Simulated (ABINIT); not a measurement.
# Al2Cu: phonons q calculation (part 2 of 2)

The same run, continued: Al2Cu (3 atoms in the cell); Kohn-Sham DFT of a periodic cell, PBEsol, PseudoDojo NC SR PBEsol v0.4.1 standard, no spin polarisation (ABINIT 10.8.3); cutoff 1142.88 eV, 6×6×8 k-mesh, methfessel-paxton of 0.136 eV. The structure derives from a Materials Project entry.

Geometry of the input (Å; fractional positions):
```
4.1052  0.0000  0.0000
0.0000  4.1052  0.0000
0.0000  0.0000  2.8913
Cu 0.0000  0.0000  0.0000
Al 0.0000  0.5000  0.5000
Al 0.5000  0.0000  0.5000
```

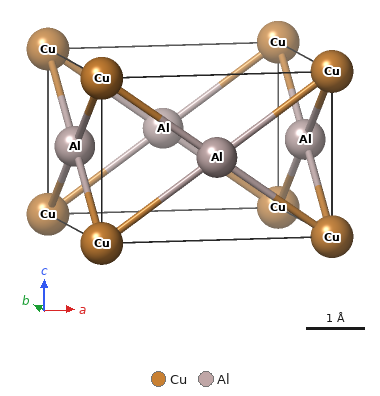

**Figure 1.** The structure as given in the input (ball-and-stick view of the cell of the calculation, seen slightly off an axis). An atom can appear more than once, as a periodic image.

The program's output, continued:
```
================================================================================
== DATASET  2 ==================================================================

--- !DatasetInfo
iteration_state: {dtset: 2, }
dimensions: {natom: 3, nkpt: 288, mband: 21, nsppol: 1, nspinor: 1, nspden: 1, mpw: 4320, }
cutoff_energies: {ecut:  42.0, pawecutdg:  -1.0, }
electrons: {nelect:   2.50000000E+01, charge:   0.00000000E+00, occopt:   6.00000000E+00, tsmear:   4.99790782E-03, }
meta: {optdriver: 1, rfphon: 1, }
...

 mkfilename : getwfk/=0, take file _WFK from output of DATASET   1.

 Real(R)+Recip(G) space primitive vectors, cartesian coordinates (Bohr,Bohr^-1):
 R(1)=  7.7576697  0.0000000  0.0000000  G(1)=  0.1289047  0.0000000  0.0000000
 R(2)=  0.0000000  7.7576697  0.0000000  G(2)=  0.0000000  0.1289047  0.0000000
 R(3)=  0.0000000  0.0000000  5.4637897  G(3)=  0.0000000  0.0000000  0.1830231
 Unit cell volume ucvol=  3.2881873E+02 bohr^3
 Angles (23,13,12)=  9.00000000E+01  9.00000000E+01  9.00000000E+01 degrees
 setup1 : take into account q-point for computing boxcut.

 getcut: wavevector=  0.0000  0.0000  0.5000  ngfft=  48  48  32
         ecut(hartree)=     42.000   => boxcut(ratio)=   1.94481

--- Pseudopotential description ------------------------------------------------
- pspini: atom type   1  psp file is ./Cu.upf
  29.00000  19.00000  180301                  znucl, zion, pspdat
12 -116133 2 -1 1492                          pspcod,pspxc,lmax,lloc,mmax
     nproj     2     2     2

- pspini: atom type   2  psp file is ./Al.upf
  13.00000   3.00000  180301                  znucl, zion, pspdat
12 -116133 2 -1 1876                          pspcod,pspxc,lmax,lloc,mmax
     nproj     2     2     2

--------------------------------------------------------------------------------

 ==>  initialize data related to q vector <==

 The list of irreducible perturbations for this q vector is:
    1)    idir= 1    ipert=   1
    2)    idir= 3    ipert=   1
    3)    idir= 1    ipert=   2
    4)    idir= 2    ipert=   2
    5)    idir= 3    ipert=   2

================================================================================

 The perturbation idir=   2  ipert=   1 is
 symmetric of a previously calculated perturbation.
 So, its SCF calculation is not needed.

 The perturbation idir=   1  ipert=   3 is
 symmetric of a previously calculated perturbation.
 So, its SCF calculation is not needed.

 The perturbation idir=   2  ipert=   3 is
 symmetric of a previously calculated perturbation.
 So, its SCF calculation is not needed.

 The perturbation idir=   3  ipert=   3 is
 symmetric of a previously calculated perturbation.
 So, its SCF calculation is not needed.

--------------------------------------------------------------------------------
 Perturbation wavevector (in red.coord.)   0.000000  0.000000  0.500000
 Perturbation : displacement of atom   1   along direction   1
 Found     2 symmetries that leave the perturbation invariant.
 symkpt : the number of k-points, thanks to the symmetries,
 is reduced to   192 .

--------------------------------------------------------------------------------

--------------------------------------------------------------------------------

 dfpt_looppert : total number of electrons, from k and k+q
  fully or partially occupied states are    2.500000E+01 and    2.500000E+01.
 Initialisation of the first-order wave-functions :
  ireadwf=   0

--- !BeginCycle
iteration_state: {dtset: 2, }
solver: {iscf: 7, nstep: 80, nline: 4, wfoptalg: 0, }
tolerances: {tolvrs: 1.00E-10, }
...

     iter   2DEtotal(Ha)        deltaE(Ha) residm    vres2
-ETOT  1   19.091936010745     -3.037E+04 1.381E+02 2.886E+03
 ETOT  2   3.9298135745462     -1.516E+01 4.433E+00 2.104E+03
 ETOT  3   3.3456602105775     -5.842E-01 8.814E-01 2.462E+02
 ETOT  4   3.2850677957990     -6.059E-02 1.164E+01 1.073E+01
 ETOT  5   3.2819507571853     -3.117E-03 2.132E-02 2.299E-01
 ETOT  6   3.2818832034150     -6.755E-05 1.286E-01 4.500E-03
 ETOT  7   3.2818819070794     -1.296E-06 8.060E-03 1.397E-04
 ETOT  8   3.2818819581566      5.108E-08 3.662E-02 2.673E-04
 ETOT  9   3.2818818640567     -9.410E-08 2.088E-03 3.563E-08
 ETOT 10   3.2818818650026      9.459E-10 1.013E-02 1.590E-09
 ETOT 11   3.2818818647261     -2.765E-10 5.429E-04 1.595E-09
 ETOT 12   3.2818818648170      9.095E-11 2.850E-03 6.280E-10
 ETOT 13   3.2818818643732     -4.438E-10 1.429E-04 7.236E-13

 At SCF step   13       vres2   =  7.24E-13 < tolvrs=  1.00E-10 =>converged.
================================================================================

 ----iterations are completed or convergence reached----

 Mean square residual over all n,k,spin=   39.858E-09; max=  14.285E-05

 2DEtotal=    0.3281881864E+01 Ha. Also 2DEtotal=    0.893045550251E+02 eV
    (2DErelax=   -3.0381466131E+04 Ha. 2DEnonrelax=    3.0384748013E+04 Ha)
    (  non-var. 2DEtotal :    3.2818815507E+00 Ha)

--------------------------------------------------------------------------------
 Perturbation wavevector (in red.coord.)   0.000000  0.000000  0.500000
 Perturbation : displacement of atom   1   along direction   3
 Found     8 symmetries that leave the perturbation invariant.
 symkpt : the number of k-points, thanks to the symmetries,
 is reduced to    80 .

--------------------------------------------------------------------------------

--------------------------------------------------------------------------------

 dfpt_looppert : total number of electrons, from k and k+q
  fully or partially occupied states are    2.500000E+01 and    2.500000E+01.
 Initialisation of the first-order wave-functions :
  ireadwf=   0

--- !BeginCycle
iteration_state: {dtset: 2, }
solver: {iscf: 7, nstep: 80, nline: 4, wfoptalg: 0, }
tolerances: {tolvrs: 1.00E-10, }
...

     iter   2DEtotal(Ha)        deltaE(Ha) residm    vres2
-ETOT  1   9.1820316884364     -1.554E+04 6.797E+01 1.903E+03
 ETOT  2   1.9512015073847     -7.231E+00 2.040E-01 3.896E+03
 ETOT  3   1.4294450406792     -5.218E-01 6.637E-01 3.002E+02
 ETOT  4   1.3837054814371     -4.574E-02 3.814E+00 6.857E+00
 ETOT  5   1.3828010654083     -9.044E-04 1.076E+00 8.330E-02
 ETOT  6   1.3827899549628     -1.111E-05 8.587E+00 4.104E-04
 ETOT  7   1.3827899124221     -4.254E-08 7.472E-05 3.031E-04
 ETOT  8   1.3827898881514     -2.427E-08 6.425E-05 8.172E-05
 ETOT  9   1.3827898677823     -2.037E-08 2.355E-05 7.760E-06
 ETOT 10   1.3827898664726     -1.310E-09 2.168E-05 1.424E-09
 ETOT 11   1.3827898671057      6.330E-10 7.734E-06 1.006E-09
 ETOT 12   1.3827898675549      4.493E-10 7.384E-06 3.452E-10
 ETOT 13   1.3827898669874     -5.675E-10 2.610E-06 9.172E-12

 At SCF step   13       vres2   =  9.17E-12 < tolvrs=  1.00E-10 =>converged.
================================================================================

 ----iterations are completed or convergence reached----

 Mean square residual over all n,k,spin=   18.447E-10; max=  26.097E-07

 2DEtotal=    0.1382789867E+01 Ha. Also 2DEtotal=    0.376276291676E+02 eV
    (2DErelax=   -1.5550265450E+04 Ha. 2DEnonrelax=    1.5551648240E+04 Ha)
    (  non-var. 2DEtotal :    1.3827896181E+00 Ha)

--------------------------------------------------------------------------------
 Perturbation wavevector (in red.coord.)   0.000000  0.000000  0.500000
 Perturbation : displacement of atom   2   along direction   1
 Found     2 symmetries that leave the perturbation invariant.
 symkpt : the number of k-points, thanks to the symmetries,
 is reduced to   192 .

--------------------------------------------------------------------------------

--------------------------------------------------------------------------------

 dfpt_looppert : total number of electrons, from k and k+q
  fully or partially occupied states are    2.500000E+01 and    2.500000E+01.
 Initialisation of the first-order wave-functions :
  ireadwf=   0

--- !BeginCycle
iteration_state: {dtset: 2, }
solver: {iscf: 7, nstep: 80, nline: 4, wfoptalg: 0, }
tolerances: {tolvrs: 1.00E-10, }
...

     iter   2DEtotal(Ha)        deltaE(Ha) residm    vres2
-ETOT  1   1.0058913359115     -2.945E+01 7.234E+00 8.708E+02
 ETOT  2  0.79680445666292     -2.091E-01 1.483E+00 1.343E+00
 ETOT  3  0.79647452993614     -3.299E-04 5.328E-01 3.285E-02
 ETOT  4  0.79646686804608     -7.662E-06 3.308E+00 2.736E-03
 ETOT  5  0.79647008480266      3.217E-06 1.135E-02 1.265E-02
 ETOT  6  0.79646571054107     -4.374E-06 2.240E-02 1.770E-04
 ETOT  7  0.79646564556510     -6.498E-08 3.964E-03 1.014E-07
 ETOT  8  0.79646564551535     -4.975E-11 6.280E-03 1.408E-09
 ETOT  9  0.79646564551492     -4.299E-13 1.663E-01 1.004E-09
 ETOT 10  0.79646564551440     -5.258E-13 2.943E-03 1.931E-11

 At SCF step   10       vres2   =  1.93E-11 < tolvrs=  1.00E-10 =>converged.
================================================================================

 ----iterations are completed or convergence reached----

 Mean square residual over all n,k,spin=   18.506E-07; max=  29.431E-04

 2DEtotal=    0.7964656455E+00 Ha. Also 2DEtotal=    0.216729343117E+02 eV
    (2DErelax=   -2.9659246318E+01 Ha. 2DEnonrelax=    3.0455711964E+01 Ha)
    (  non-var. 2DEtotal :    7.9646564949E-01 Ha)

--------------------------------------------------------------------------------
 Perturbation wavevector (in red.coord.)   0.000000  0.000000  0.500000
 Perturbation : displacement of atom   2   along direction   2
 Found     2 symmetries that leave the perturbation invariant.
 symkpt : the number of k-points, thanks to the symmetries,
 is reduced to   192 .

--------------------------------------------------------------------------------

--------------------------------------------------------------------------------

 dfpt_looppert : total number of electrons, from k and k+q
  fully or partially occupied states are    2.500000E+01 and    2.500000E+01.
 Initialisation of the first-order wave-functions :
  ireadwf=   0

--- !BeginCycle
iteration_state: {dtset: 2, }
solver: {iscf: 7, nstep: 80, nline: 4, wfoptalg: 0, }
tolerances: {tolvrs: 1.00E-10, }
...

     iter   2DEtotal(Ha)        deltaE(Ha) residm    vres2
-ETOT  1   6.2704700529189     -3.606E+01 7.072E+00 1.575E+03
 ETOT  2   5.8935726441330     -3.769E-01 1.777E+00 1.284E+00
 ETOT  3   5.8932107077435     -3.619E-04 9.482E-02 3.127E-02
 ETOT  4   5.8932048533026     -5.854E-06 1.676E-01 4.340E-04
 ETOT  5   5.8932047034226     -1.499E-07 5.685E-02 1.712E-05
 ETOT  6   5.8932047009063     -2.516E-09 1.000E-01 2.068E-05
 ETOT  7   5.8932046971993     -3.707E-09 1.152E-01 1.022E-05
 ETOT  8   5.8932046935869     -3.612E-09 3.140E-01 1.186E-09
 ETOT  9   5.8932046935859     -9.805E-13 6.164E-03 1.055E-11

 At SCF step    9       vres2   =  1.05E-11 < tolvrs=  1.00E-10 =>converged.
================================================================================

 ----iterations are completed or convergence reached----

 Mean square residual over all n,k,spin=   36.056E-07; max=  61.637E-04

 2DEtotal=    0.5893204694E+01 Ha. Also 2DEtotal=    0.160362269144E+03 eV
    (2DErelax=   -3.6442020792E+01 Ha. 2DEnonrelax=    4.2335225486E+01 Ha)
    (  non-var. 2DEtotal :    5.8932046846E+00 Ha)

--------------------------------------------------------------------------------
 Perturbation wavevector (in red.coord.)   0.000000  0.000000  0.500000
 Perturbation : displacement of atom   2   along direction   3
 Found     4 symmetries that leave the perturbation invariant.
 symkpt : the number of k-points, thanks to the symmetries,
 is reduced to   128 .

--------------------------------------------------------------------------------

--------------------------------------------------------------------------------

 dfpt_looppert : total number of electrons, from k and k+q
  fully or partially occupied states are    2.500000E+01 and    2.500000E+01.
 Initialisation of the first-order wave-functions :
  ireadwf=   0

--- !BeginCycle
iteration_state: {dtset: 2, }
solver: {iscf: 7, nstep: 80, nline: 4, wfoptalg: 0, }
tolerances: {tolvrs: 1.00E-10, }
...

     iter   2DEtotal(Ha)        deltaE(Ha) residm    vres2
-ETOT  1   3.0845261571417     -2.676E+01 1.316E+00 9.015E+03
 ETOT  2   2.0851810608247     -9.993E-01 2.609E-01 4.528E+01
 ETOT  3   2.0894054510113      4.224E-03 8.182E-02 2.923E+01
 ETOT  4   2.0775421315474     -1.186E-02 1.070E-02 5.804E+00
 ETOT  5   2.0763095742270     -1.233E-03 1.261E-02 8.147E-02
 ETOT  6   2.0762883725241     -2.120E-05 2.701E-03 1.034E-03
 ETOT  7   2.0762882338105     -1.387E-07 6.575E-03 3.539E-05
 ETOT  8   2.0762882229690     -1.084E-08 1.942E-03 7.069E-08
 ETOT  9   2.0762882229588     -1.014E-11 2.713E-03 7.082E-09
 ETOT 10   2.0762882229563     -2.530E-12 8.960E-04 6.269E-11

 At SCF step   10       vres2   =  6.27E-11 < tolvrs=  1.00E-10 =>converged.
================================================================================

 ----iterations are completed or convergence reached----

 Mean square residual over all n,k,spin=   39.604E-08; max=  89.595E-05

 2DEtotal=    0.2076288223E+01 Ha. Also 2DEtotal=    0.564986807928E+02 eV
    (2DErelax=   -2.7766850278E+01 Ha. 2DEnonrelax=    2.9843138501E+01 Ha)
    (  non-var. 2DEtotal :    2.0762882932E+00 Ha)

================================================================================

 ---- first-order wavefunction calculations are completed ----

 ==> Compute Derivative Database <==

  Dynamical matrix, in cartesian coordinates,
   if specified in the inputs, asr has been imposed
     j1       j2             matrix element
  dir pert dir pert     real part    imaginary part

   1    1   1    1         0.0545331167         0.0000000000

   2    1   2    1         0.0545331167         0.0000000000

   3    1   3    1         0.0463199563         0.0000000000

   1    2   1    2         0.0132344069         0.0000000000
   1    2   1    3        -0.0177689612         0.0000000001

   2    2   2    2         0.0979239580         0.0000000000
   2    2   2    3        -0.0177689612        -0.0000000001

   3    2   3    2         0.0695504114         0.0000000000
   3    2   3    3         0.0021919874         0.0000000000

   1    3   1    2        -0.0177689612        -0.0000000001
   1    3   1    3         0.0979239580         0.0000000000

   2    3   2    2        -0.0177689612         0.0000000001
   2    3   2    3         0.0132344069         0.0000000000

   3    3   3    2         0.0021919874         0.0000000000
   3    3   3    3         0.0695504114         0.0000000000

  Phonon wavevector (reduced coordinates) :  0.00000  0.00000  0.50000
 Phonon energies in Hartree :
   4.431138E-04  4.431138E-04  6.323535E-04  6.861294E-04  6.861294E-04
   1.170261E-03  1.207743E-03  1.436554E-03  1.436554E-03
 Phonon frequencies in cm-1    :
   9.725223E+01  9.725223E+01  1.387855E+02  1.505880E+02  1.505880E+02
   2.568425E+02  2.650690E+02  3.152871E+02  3.152871E+02

== END DATASET(S) ==============================================================
================================================================================

 -outvars: echo values of variables after computation  --------
            acell      1.0000000000E+00  1.0000000000E+00  1.0000000000E+00 Bohr
           etotal1    -1.9410142777E+02
           etotal2     2.0762882230E+00
            fcart1    -0.0000000000E+00 -0.0000000000E+00 -0.0000000000E+00
                      -0.0000000000E+00 -0.0000000000E+00 -0.0000000000E+00
                      -0.0000000000E+00 -0.0000000000E+00 -0.0000000000E+00
            fcart2     0.0000000000E+00  0.0000000000E+00  0.0000000000E+00
                       0.0000000000E+00  0.0000000000E+00  0.0000000000E+00
                       0.0000000000E+00  0.0000000000E+00  0.0000000000E+00
            rprim      7.7576696717E+00  0.0000000000E+00  0.0000000000E+00
                       0.0000000000E+00  7.7576696717E+00  0.0000000000E+00
                       0.0000000000E+00  0.0000000000E+00  5.4637897106E+00
           strten1     7.0901122343E-05  7.0901122343E-05  1.4392883102E-04
                       0.0000000000E+00  0.0000000000E+00  0.0000000000E+00
           strten2     0.0000000000E+00  0.0000000000E+00  0.0000000000E+00
                       0.0000000000E+00  0.0000000000E+00  0.0000000000E+00
           xangst      0.0000000000E+00  0.0000000000E+00  0.0000000000E+00
                       0.0000000000E+00  2.0525909986E+00  1.4456564990E+00
                       2.0525909986E+00  0.0000000000E+00  1.4456564990E+00
             xred      0.0000000000E+00  0.0000000000E+00  0.0000000000E+00
                       0.0000000000E+00  5.0000000000E-01  5.0000000000E-01
                       5.0000000000E-01  0.0000000000E+00  5.0000000000E-01
 Calculation completed.
```

Summary:

```tsv
quantity	value
outcome	converged
space group (tolerance 0.01 Å)	P4/mmm (123)
electrons treated	25
free energy	−5281.7689 eV
Fermi energy	7.561 eV
gap on the k-point mesh	none (metallic)
pressure	−2.80 GPa
largest force (length of the vector)	under 0.001 eV/Å
hardware	4 threads of Intel Xeon (Sapphire Rapids), 32 GiB of memory available, shared host
wall time	9.1 min (CPU time 36 min)
peak memory	1.2 GiB
```

Remarks:

Further notes kept with the run: chneut/=0 not allowed with q/=0 => chneut reset to 0 locally; asr/=0 not allowed with q/=0 => asr reset to 0 locally. Points of doubt noted for this run: k mesh coarse for metal response.
